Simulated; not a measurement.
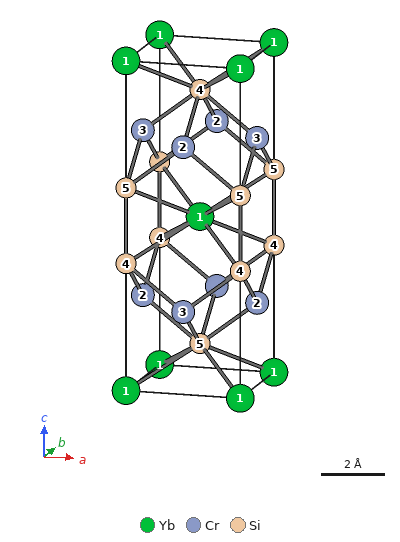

The starting structure (ball-and-stick view of the cell 2 times as large as that of the calculation, set on its symmetry axes, seen slightly off an axis; atoms are numbered from 1 in the order of the input). An atom can appear more than once, as a periodic image.

## Geometry relaxation of YbCr$_{2}$Si$_{2}$ (part 1 of 2)

The run: geometry relaxation of YbCr$_{2}$Si$_{2}$ (5 atoms in the cell). Method and program: DFT, PBE, plane-wave PAW, default files, scalar-relativistic, spin-polarised.

The structure derives from a Materials Project entry. It belongs to a series of runs on one base structure; here: ions relaxed at fixed cell. Figures and captions count atoms from 1; the log counts them from 0 in places.

Output:
```
Warning: output.stress: scf.convergence.dr2_threshold = 1e-7 eV (the SCF's general default) is looser than the 5e-10 eV advised for a printed stress (1e-10 eV for each atom of the cell: 5). What an SCF threshold leaves in a stress goes as its square root, and in the free energy as the threshold itself, and one threshold admits the most on a small cell: of the crystals measured, under no hybrid functional and no lock of the moments, on runs that ended without the residual-converged pass, on stresses that held no estimate of that error, the worst erred by over 100 MPa in a component at 1e-7 eV an atom and by under 5 at 1e-10. Every solve of this run answers to scf.convergence.dr2_threshold, and the tensor of one is reported: a single SCF on the reported geometry and on this run's grids (its basis.xc_grid and basis.ecutrho_ratio typed), with scf.convergence.dr2_threshold at 5e-10 eV or tighter, prints it and tightens no other solve. Else set scf.convergence.dr2_threshold to 5e-10 eV or tighter. The threshold is an SCF's pass mark: one that does not reach it within its budget of iterations ends unconverged, or closes short of it on a stop that the run arms, and scf.convergence.dr2_threshold's page says what that costs each kind of run
basis.fft_grid_basis auto: the FFT boxes are laid along the combinations [[1, 0, 1], [0, 1, 1], [0, 0, 1]] of the cell's own vectors, 3.819, 3.819 and 6.063 Å long. The dense box has 27×27×45 points. Along the cell's own vectors, as sized, it would have 45×45×45, 2.78 times as many. Of the 16 symmetry operations that the crystal satisfies within crystal.symmetry.tolerance (time reversal apart; of a slab, those that keep its plane) the dense box along the cell's own vectors carries 16, and the one as laid loses 12 of those. basis.fft_grid_basis: typed keeps the cell's own vectors: state it where this run's energies or levels are differenced outside the engine with another run's, or held beside a run that keeps those vectors.
Yb: projections on atomic orbitals take those of the free atom [Kr 4d10] 4f14 5s2 5p6 5d0 6s2, of charge +0.00 (hamiltonian.pseudopotentials.projection_atoms); the dataset's partial waves leave at most 1.5e-4 of an orbital's norm unspanned inside its sphere
Yb: output.efg is read without spin–orbit coupling, which moves field gradients at and beside such atoms by some per cent and up to a factor of two; PAW files take it under magnetization.noncollinear and magnetization.spin_orbit
Engine: dft, aarch64-unknown-linux-gnu
Pseudopotentials: kind: paw
Pseudopotential: Yb, paw, valence charge 24, recommended cutoff 420 eV (normal), Yb.paw
Pseudopotential: Cr, paw, valence charge 14, recommended cutoff 420 eV (normal), Cr.paw
Pseudopotential: Si, paw, valence charge 4, recommended cutoff 420 eV (normal), Si.paw
Functional definition: PBE
  parameter kappa = 0.804
  parameter beta = 0.06672455060314922
  exchange = pbe_x(kappa = kappa, mu = beta*pi^2/3)
  correlation = pbe_c(beta = beta)
Crystal: 5 atoms, lattice volume = 79.180 Å³
Basis set: ecut = 420 eV, 1551 PW (Γ), FFT grids on a1+a3, a2+a3, a3, exchange–correlation on 54×54×90 points (8 copies of the dense FFT grid, shifted against one another)
Bands: 40, of which v1, the nominal top of the filled ones, is band 30 counted from 1 (29 counted from 0)
Symmetry: 16 space group operations
Space group: I4/mmm (ITA 139), of the structure as read, at distance tolerance 4.3e-5 Å
Magnetic group: BNS 139.531 (UNI 1191), of the structure as read, at distance tolerance 4.3e-5 Å
k-points: 163 of 1728
Non-local potential: Yb, projectors of the file, l = 0: 3, l = 1: 2, l = 2: 2, l = 3: 3
Non-local potential: Cr, projectors of the file, l = 0: 3, l = 1: 2, l = 2: 3, l = 3: 1
Non-local potential: Si, projectors of the file, l = 0: 2, l = 1: 2, l = 2: 2
PAW form: soft (Blöchl's): semilocal exchange-correlation on the pseudo side does not see the compensation charge
PAW one-centre angular grid: Yb, 590 points (default); XC on 64 Gauss nodes
PAW one-centre angular grid: Cr, 590 points (default); XC on 64 Gauss nodes
PAW one-centre angular grid: Si, 110 points (default); XC on 64 Gauss nodes
Initial density: superposition of atomic densities (chi_scale 0.1, normalization cell)
Starting moments: Σ|m| = 6 μB on 2 of 5 sites
Initial wavefunctions: pseudopotential atomic-orbital guess
Functional: x = pbe(κ = 0.804, μ = 0.2195149727645171), c = pbe(β = 0.06672455060314922)
SCF iter   1: F=—  HF=-21826.212641 eV  |F-HF|=—  |Δ(HF+E_count)|=         —  Δρ=1.01e-1 (↑1.01e-1 ↓4.24e-2)  dr2=1.61e1  dr2_m=9.43e-1  M=4.151 μB ∫|m|=4.601 μB  β_m=0.30  ethr=3.10e-3  ⟨swp⟩=6.9  Hψ=59709  notcnv=0  defer=4
Mixer restart at iter 1: flushing history
preconditioner: auto → Kerker (q_TF=auto, 2.605 Å⁻¹)  [metal: Δε(μ)=0.001 eV  Ē_g=8.443 eV  σ=0.050 eV  W_gap=0.00  n_scr=32 (ndim 8)  ℏωp=27.0 eV  f_vac=0.000  D(μ)=6.97/eV (n_scr^D=78)]
spin=Collinear: Kerker preconditioning applied to the charge; magnetization (m = ρ↑ − ρ↓) channel mixes plain (no charge-response kernel on spin).
SCF iter   2: F=—  HF=-21823.954192 eV  |F-HF|=—  |Δ(HF+E_count)|=    2.26e0  Δρ=4.38e-2 (↑4.38e-2 ↓2.30e-2)  dr2=3.41e0  dr2_m=2.38e-1  M=4.152 μB ∫|m|=4.691 μB  β_m=0.40  ethr=3.10e-3  ⟨swp⟩=3.8  Hψ=30490  notcnv=0  defer=823
SCF iter   3: F=—  HF=-21823.248244 eV  |F-HF|=—  |Δ(HF+E_count)|=   7.06e-1  Δρ=1.75e-2 (↑1.44e-2 ↓1.75e-2)  dr2=5.87e-1  dr2_m=7.00e-2  M=3.910 μB ∫|m|=4.565 μB  β_m=0.51  ethr=3.10e-3  ⟨swp⟩=3.2  Hψ=24845  notcnv=0  defer=815
SCF iter   4: F=—  HF=-21823.308998 eV  |F-HF|=—  |Δ(HF+E_count)|=   6.08e-2  Δρ=1.26e-2 (↑1.21e-2 ↓1.26e-2)  dr2=2.14e-1  dr2_m=7.82e-2  M=3.610 μB ∫|m|=4.325 μB  β_m=0.66  ethr=9.79e-4  ⟨swp⟩=3.6  Hψ=27775  notcnv=0  defer=817
SCF iter   5: F=—  HF=-21824.221871 eV  |F-HF|=—  |Δ(HF+E_count)|=         —  Δρ=5.80e-2 (↑5.80e-2 ↓5.26e-2)  dr2=1.31e-1  dr2_m=2.18e0  M=1.355 μB ∫|m|=1.904 μB  β_m=1.00  ethr=3.57e-4  ⟨swp⟩=3.3  Hψ=26205  notcnv=0  defer=811
Mixer restart at iter 5: flushing history
SCF iter   6: F=—  HF=-21823.816337 eV  |F-HF|=—  |Δ(HF+E_count)|=   4.06e-1  Δρ=1.64e-2 (↑5.59e-3 ↓1.64e-2)  dr2=1.67e-1  dr2_m=5.80e-2  M=1.086 μB ∫|m|=1.510 μB  β_m=0.66  ethr=8.33e-5  ⟨swp⟩=4.1  Hψ=33831  notcnv=0  defer=802
SCF iter   7: F=—  HF=-21823.967357 eV  |F-HF|=—  |Δ(HF+E_count)|=   1.51e-1  Δρ=1.54e-2 (↑1.54e-2 ↓8.63e-3)  dr2=2.18e-1  dr2_m=4.67e-2  M=0.929 μB ∫|m|=1.315 μB  β_m=0.45  ethr=8.33e-5  ⟨swp⟩=5.4  Hψ=42175  notcnv=0  defer=598
SCF iter   8: F=—  HF=-21823.758408 eV  |F-HF|=—  |Δ(HF+E_count)|=   2.09e-1  Δρ=7.98e-3 (↑7.98e-3 ↓7.01e-3)  dr2=6.82e-3  dr2_m=3.82e-2  M=0.918 μB ∫|m|=1.305 μB  β_m=0.75  ethr=8.33e-5  ⟨swp⟩=4.0  Hψ=36453  notcnv=0  defer=581
SCF iter   9: F=—  HF=-21823.765603 eV  |F-HF|=—  |Δ(HF+E_count)|=   7.19e-3  Δρ=4.72e-3 (↑2.54e-3 ↓4.72e-3)  dr2=4.54e-3  dr2_m=8.90e-3  M=0.831 μB ∫|m|=1.180 μB  β_m=0.88  ethr=1.14e-5  ⟨swp⟩=2.1  Hψ=28126  notcnv=0  defer=580
SCF iter  10: F=—  HF=-21823.768617 eV  |F-HF|=—  |Δ(HF+E_count)|=   3.01e-3  Δρ=2.18e-3 (↑2.18e-3 ↓8.58e-4)  dr2=4.15e-3  dr2_m=1.55e-3  M=0.706 μB ∫|m|=0.973 μB  β_m=0.94  ethr=7.56e-6  ⟨swp⟩=2.0  Hψ=25065  notcnv=0  defer=580
SCF iter  11: F=—  HF=-21823.768554 eV  |F-HF|=—  |Δ(HF+E_count)|=   6.22e-5  Δρ=1.36e-3 (↑7.40e-4 ↓1.36e-3)  dr2=4.62e-4  dr2_m=7.82e-4  M=0.724 μB ∫|m|=0.977 μB  β_m=0.83  ethr=6.92e-6  ⟨swp⟩=2.1  Hψ=21334  notcnv=0  defer=580
SCF iter  12: F=—  HF=-21823.768487 eV  |F-HF|=—  |Δ(HF+E_count)|=   6.75e-5  Δρ=3.69e-4 (↑2.70e-4 ↓3.69e-4)  dr2=1.08e-4  dr2_m=5.83e-5  M=0.707 μB ∫|m|=0.951 μB  β_m=0.92  ethr=7.70e-7  ⟨swp⟩=2.0  Hψ=22561  notcnv=0  defer=580
SCF iter  13: F=—  HF=-21823.768473 eV  |F-HF|=—  |Δ(HF+E_count)|=   1.41e-5  Δρ=4.68e-5 (↑4.57e-5 ↓4.68e-5)  dr2=5.96e-7  dr2_m=1.41e-6  M=0.704 μB ∫|m|=0.950 μB  β_m=0.96  ethr=1.80e-7  ⟨swp⟩=2.0  Hψ=18477  notcnv=0  defer=580
SCF iter  14: F=—  HF=-21823.768473 eV  |F-HF|=—  |Δ(HF+E_count)|=   1.65e-7  Δρ=2.26e-5 (↑2.26e-5 ↓1.93e-5)  dr2=1.32e-6  dr2_m=1.99e-8  M=0.702 μB ∫|m|=0.948 μB  β_m=0.98  ethr=9.94e-10  ⟨swp⟩=2.9  Hψ=27806  notcnv=0  defer=580
SCF iter  15: F=—  HF=-21823.768473 eV  |F-HF|=—  |Δ(HF+E_count)|=   1.67e-7  Δρ=7.81e-6 (↑7.81e-6 ↓6.24e-6)  dr2=1.53e-7  dr2_m=6.78e-9  M=0.703 μB ∫|m|=0.949 μB  β_m=0.98  ethr=9.94e-10  ⟨swp⟩=2.0  Hψ=22495  notcnv=0  defer=580
iter 16 did not close the SCF: its close was put off for a magnetic moment that had not settled (scf_convergence_deferred on its scf_iter line)
SCF iter  16: F=-21823.768467 eV  HF=-21823.768473 eV  |F-HF|=6.74e-6  |Δ(HF+E_count)|=   2.14e-7  Δρ=4.89e-5 (↑4.89e-5 ↓2.75e-5)  dr2=5.98e-6  dr2_m=9.61e-8  M=0.703 μB ∫|m|=0.949 μB  β_m=0.92  ethr=2.55e-10  ⟨swp⟩=2.1  Hψ=45835  notcnv=0
SCF iter  17: F=-21823.768469 eV  HF=-21823.768473 eV  |F-HF|=4.28e-6  |Δ(HF+E_count)|=   6.70e-8  Δρ=3.73e-5 (↑3.73e-5 ↓2.27e-5)  dr2=3.46e-6  dr2_m=4.66e-8  M=0.703 μB ∫|m|=0.949 μB  ethr=2.55e-10  ⟨swp⟩=1.8  Hψ=32043  notcnv=0
SCF 1 converged in 17 iterations: F = -21823.768469 eV  dr2 = 3.46e-6
  greatest PAW one-centre occupation: 1.000 electrons in one spin orbital (limit 2), on the Cr atom at site 2 (counted from 0), in its partial waves of l = 0
relax step   1: F+E_penalty+E_count = -21823.76846905 eV  Δ(F+E_penalty+E_count) = +0.000e0 eV  max|allowed force component| = 1.789e-1 eV/Å  Δτ_max = 0.0000 Å  (17 SCF iters, dr2 threshold 1.00e-5 eV, accepted)
Initial density: handed on by an earlier stage of this run
Starting moments: Σ|m| = 6 μB on 2 of 5 sites; this step starts from the density that it was given
Initial wavefunctions: those handed on with the density
iter 1 solved again at ethr=6.11e-7 eV; its pass at ethr=3.10e-3 eV (dr2=3.67e-4 eV) is discarded
SCF iter   1: F=—  HF=-21823.770148 eV  |F-HF|=—  |Δ(HF+E_count)|=         —  Δρ=2.52e-4 (↑2.52e-4 ↓2.52e-4)  dr2=3.83e-4  dr2_m=1.03e-5  M=0.698 μB ∫|m|=0.944 μB  β_m=0.65  ethr=6.11e-7  ⟨swp⟩=2.0  Hψ=39022  notcnv=0  defer=543
preconditioner: auto → Kerker (q_TF=auto, 2.605 Å⁻¹)  [metal: Δε(μ)=0.004 eV  Ē_g=7.791 eV  σ=0.050 eV  W_gap=0.02  n_scr=32 (ndim 8)  ℏωp=27.0 eV  f_vac=0.000  D(μ)=6.08/eV (n_scr^D=78)]
spin=Collinear: Kerker preconditioning applied to the charge; magnetization (m = ρ↑ − ρ↓) channel mixes plain (no charge-response kernel on spin).
SCF iter   2: F=—  HF=-21823.770118 eV  |F-HF|=—  |Δ(HF+E_count)|=   2.99e-5  Δρ=2.26e-4 (↑2.26e-4 ↓1.15e-4)  dr2=2.53e-4  dr2_m=7.52e-6  M=0.696 μB ∫|m|=0.941 μB  β_m=0.65  ethr=6.11e-7  ⟨swp⟩=2.1  Hψ=17935  notcnv=0  defer=543
SCF iter   3: F=—  HF=-21823.770152 eV  |F-HF|=—  |Δ(HF+E_count)|=   3.45e-5  Δρ=1.50e-4 (↑1.50e-4 ↓1.03e-4)  dr2=1.34e-4  dr2_m=3.75e-6  M=0.695 μB ∫|m|=0.939 μB  β_m=0.72  ethr=4.22e-7  ⟨swp⟩=2.0  Hψ=16464  notcnv=0  defer=543
SCF iter   4: F=—  HF=-21823.770161 eV  |F-HF|=—  |Δ(HF+E_count)|=   8.55e-6  Δρ=1.51e-4 (↑1.51e-4 ↓1.37e-4)  dr2=8.43e-5  dr2_m=5.76e-7  M=0.693 μB ∫|m|=0.936 μB  β_m=0.79  ethr=2.24e-7  ⟨swp⟩=2.2  Hψ=22347  notcnv=0  defer=543
SCF iter   5: F=—  HF=-21823.770115 eV  |F-HF|=—  |Δ(HF+E_count)|=   4.60e-5  Δρ=3.15e-5 (↑3.09e-5 ↓3.15e-5)  dr2=3.50e-6  dr2_m=4.34e-8  M=0.692 μB ∫|m|=0.935 μB  β_m=0.82  ethr=1.41e-7  ⟨swp⟩=2.1  Hψ=21124  notcnv=0  defer=543
SCF iter   6: F=—  HF=-21823.770121 eV  |F-HF|=—  |Δ(HF+E_count)|=   5.59e-6  Δρ=6.00e-5 (↑6.00e-5 ↓1.63e-5)  dr2=4.59e-6  dr2_m=4.23e-7  M=0.693 μB ∫|m|=0.937 μB  β_m=0.82  ethr=5.84e-9  ⟨swp⟩=2.0  Hψ=23057  notcnv=0  defer=543
SCF iter   7: F=—  HF=-21823.770128 eV  |F-HF|=—  |Δ(HF+E_count)|=   7.57e-6  Δρ=1.87e-5 (↑1.87e-5 ↓6.52e-6)  dr2=4.82e-7  dr2_m=4.24e-8  M=0.694 μB ∫|m|=0.938 μB  β_m=0.91  ethr=5.84e-9  ⟨swp⟩=2.0  Hψ=22781  notcnv=0  defer=543
SCF iter   8: F=—  HF=-21823.770129 eV  |F-HF|=—  |Δ(HF+E_count)|=   6.16e-7  Δρ=1.03e-5 (↑1.03e-5 ↓3.52e-6)  dr2=1.31e-7  dr2_m=2.15e-8  M=0.694 μB ∫|m|=0.938 μB  β_m=0.95  ethr=8.04e-10  ⟨swp⟩=2.0  Hψ=22434  notcnv=0  defer=543
SCF iter   9: F=—  HF=-21823.770129 eV  |F-HF|=—  |Δ(HF+E_count)|=   1.40e-8  Δρ=2.55e-6 (↑2.55e-6 ↓2.23e-6)  dr2=3.51e-8  dr2_m=1.09e-10  M=0.694 μB ∫|m|=0.939 μB  β_m=0.98  ethr=2.18e-10  ⟨swp⟩=2.8  Hψ=24305  notcnv=0  defer=543
SCF iter  10: F=—  HF=-21823.770129 eV  |F-HF|=—  |Δ(HF+E_count)|=   1.13e-7  Δρ=2.98e-5 (↑2.98e-5 ↓1.80e-5)  dr2=2.29e-6  dr2_m=2.98e-8  M=0.694 μB ∫|m|=0.938 μB  β_m=0.99  ethr=5.85e-11  ⟨swp⟩=2.0  Hψ=21889  notcnv=0  defer=543
SCF iter  11: F=-21823.770129 eV  HF=-21823.770129 eV  |F-HF|=1.59e-7  |Δ(HF+E_count)|=   5.87e-8  Δρ=7.37e-6 (↑7.37e-6 ↓4.49e-6)  dr2=1.30e-7  dr2_m=1.73e-9  M=0.694 μB ∫|m|=0.938 μB  ethr=5.85e-11  ⟨swp⟩=2.1  Hψ=40250  notcnv=0
SCF 2 converged in 11 iterations: F = -21823.770129 eV  dr2 = 1.30e-7
relax step   2: F+E_penalty+E_count = -21823.77012868 eV  Δ(F+E_penalty+E_count) = -1.660e-3 eV  max|allowed force component| = 8.104e-2 eV/Å  Δτ_max = 0.0063 Å  (11 SCF iters, dr2 threshold 2.00e-6 eV, accepted)
SCF iter   1: F=—  HF=-21823.770561 eV  |F-HF|=—  |Δ(HF+E_count)|=         —  Δρ=2.04e-4 (↑2.04e-4 ↓2.04e-4)  dr2=2.65e-4  dr2_m=5.84e-6  M=0.690 μB ∫|m|=0.935 μB  β_m=0.65  ethr=4.29e-6  ⟨swp⟩=2.7  Hψ=27195  notcnv=0  defer=545
preconditioner: auto → Kerker (q_TF=auto, 2.605 Å⁻¹)  [metal: Δε(μ)=0.001 eV  Ē_g=7.787 eV  σ=0.050 eV  W_gap=0.01  n_scr=32 (ndim 8)  ℏωp=27.0 eV  f_vac=0.000  D(μ)=6.08/eV (n_scr^D=78)]
spin=Collinear: Kerker preconditioning applied to the charge; magnetization (m = ρ↑ − ρ↓) channel mixes plain (no charge-response kernel on spin).
SCF iter   2: F=—  HF=-21823.770538 eV  |F-HF|=—  |Δ(HF+E_count)|=   2.32e-5  Δρ=1.82e-4 (↑1.82e-4 ↓9.23e-5)  dr2=1.64e-4  dr2_m=4.92e-6  M=0.689 μB ∫|m|=0.933 μB  β_m=0.65  ethr=4.42e-7  ⟨swp⟩=1.0  Hψ=15657  notcnv=0  defer=542
SCF iter   3: F=—  HF=-21823.770566 eV  |F-HF|=—  |Δ(HF+E_count)|=   2.82e-5  Δρ=1.32e-4 (↑1.32e-4 ↓1.05e-4)  dr2=8.37e-5  dr2_m=3.49e-6  M=0.687 μB ∫|m|=0.930 μB  β_m=0.62  ethr=2.73e-7  ⟨swp⟩=2.0  Hψ=17436  notcnv=0  defer=542
SCF iter   4: F=—  HF=-21823.770558 eV  |F-HF|=—  |Δ(HF+E_count)|=   8.20e-6  Δρ=1.06e-4 (↑1.06e-4 ↓9.08e-5)  dr2=4.99e-5  dr2_m=4.50e-7  M=0.686 μB ∫|m|=0.929 μB  β_m=0.55  ethr=1.40e-7  ⟨swp⟩=2.2  Hψ=22266  notcnv=0  defer=542
SCF iter   5: F=—  HF=-21823.770535 eV  |F-HF|=—  |Δ(HF+E_count)|=   2.34e-5  Δρ=3.45e-5 (↑3.45e-5 ↓3.25e-5)  dr2=6.25e-6  dr2_m=4.61e-8  M=0.686 μB ∫|m|=0.927 μB  β_m=0.67  ethr=8.32e-8  ⟨swp⟩=2.1  Hψ=19279  notcnv=0  defer=542
SCF iter   6: F=—  HF=-21823.770537 eV  |F-HF|=—  |Δ(HF+E_count)|=   2.56e-6  Δρ=4.16e-5 (↑4.16e-5 ↓1.35e-5)  dr2=1.79e-6  dr2_m=2.05e-7  M=0.686 μB ∫|m|=0.928 μB  β_m=0.84  ethr=1.04e-8  ⟨swp⟩=2.1  Hψ=21387  notcnv=0  defer=542
SCF iter   7: F=—  HF=-21823.770543 eV  |F-HF|=—  |Δ(HF+E_count)|=   5.40e-6  Δρ=2.40e-5 (↑2.40e-5 ↓5.62e-6)  dr2=5.52e-7  dr2_m=1.08e-7  M=0.687 μB ∫|m|=0.929 μB  β_m=0.92  ethr=2.99e-9  ⟨swp⟩=2.0  Hψ=22745  notcnv=0  defer=542
SCF iter   8: F=—  HF=-21823.770544 eV  |F-HF|=—  |Δ(HF+E_count)|=   8.85e-7  Δρ=5.15e-6 (↑5.15e-6 ↓3.17e-6)  dr2=5.55e-8  dr2_m=4.91e-9  M=0.687 μB ∫|m|=0.930 μB  β_m=0.96  ethr=9.19e-10  ⟨swp⟩=2.1  Hψ=22956  notcnv=0  defer=542
SCF iter   9: F=-21823.770544 eV  HF=-21823.770544 eV  |F-HF|=1.72e-9  |Δ(HF+E_count)|=   1.90e-9  Δρ=8.45e-7 (↑8.45e-7 ↓8.24e-7)  dr2=1.93e-9  dr2_m=1.05e-10  M=0.687 μB ∫|m|=0.930 μB  ethr=9.26e-11  ⟨swp⟩=3.3  Hψ=53482  notcnv=0
SCF 3 converged in 9 iterations: F = -21823.770544 eV  dr2 = 1.93e-9
relax step   3: F+E_penalty+E_count = -21823.77054376 eV  Δ(F+E_penalty+E_count) = -4.151e-4 eV  max|allowed force component| = 1.465e-3 eV/Å  Δτ_max = 0.0052 Å  (9 SCF iters, dr2 threshold 4.10e-7 eV, accepted)
iter 1 solved again at ethr=2.18e-12 eV; its pass at ethr=3.10e-3 eV (dr2=1.31e-9 eV) is discarded
SCF iter   1: F=—  HF=-21823.770544 eV  |F-HF|=—  |Δ(HF+E_count)|=         —  Δρ=1.51e-6 (↑1.51e-6 ↓9.72e-7)  dr2=1.30e-9  dr2_m=8.00e-10  M=0.687 μB ∫|m|=0.930 μB  β_m=0.65  ethr=2.18e-12  ⟨swp⟩=1.1  Hψ=34158  notcnv=0  defer=542
preconditioner: auto → Kerker (q_TF=auto, 2.605 Å⁻¹)  [metal: Δε(μ)=0.002 eV  Ē_g=7.788 eV  σ=0.050 eV  W_gap=0.01  n_scr=32 (ndim 8)  ℏωp=27.0 eV  f_vac=0.000  D(μ)=6.08/eV (n_scr^D=78)]
spin=Collinear: Kerker preconditioning applied to the charge; magnetization (m = ρ↑ − ρ↓) channel mixes plain (no charge-response kernel on spin).
SCF iter   2: F=-21823.770544 eV  HF=-21823.770544 eV  |F-HF|=1.30e-8  |Δ(HF+E_count)|=  3.64e-11  Δρ=1.74e-6 (↑1.74e-6 ↓1.45e-6)  dr2=1.19e-8  dr2_m=2.41e-11  M=0.687 μB ∫|m|=0.930 μB  ethr=2.17e-12  ⟨swp⟩=2.0  Hψ=42977  notcnv=0
SCF 4 converged in 2 iterations: F = -21823.770544 eV  dr2 = 1.19e-8
relax step   4: F+E_penalty+E_count = -21823.77054375 eV  Δ(F+E_penalty+E_count) = +1.126e-8 eV  max|allowed force component| = 1.441e-3 eV/Å  Δτ_max = 0.0000 Å  (2 SCF iters, accepted)
```

Cost: a run of the calculation behind this (5 atoms in its input) took 12 min of wall time on one thread of Arm Neoverse N1, with a peak memory of 1.2 GiB. Command: `dft run input.yaml --threads 1 --pin off --max-ram 3072MiB --backend cpu --events-out ev --progress --plain --runs-dir out`. The host was shared, and the program was a development build.
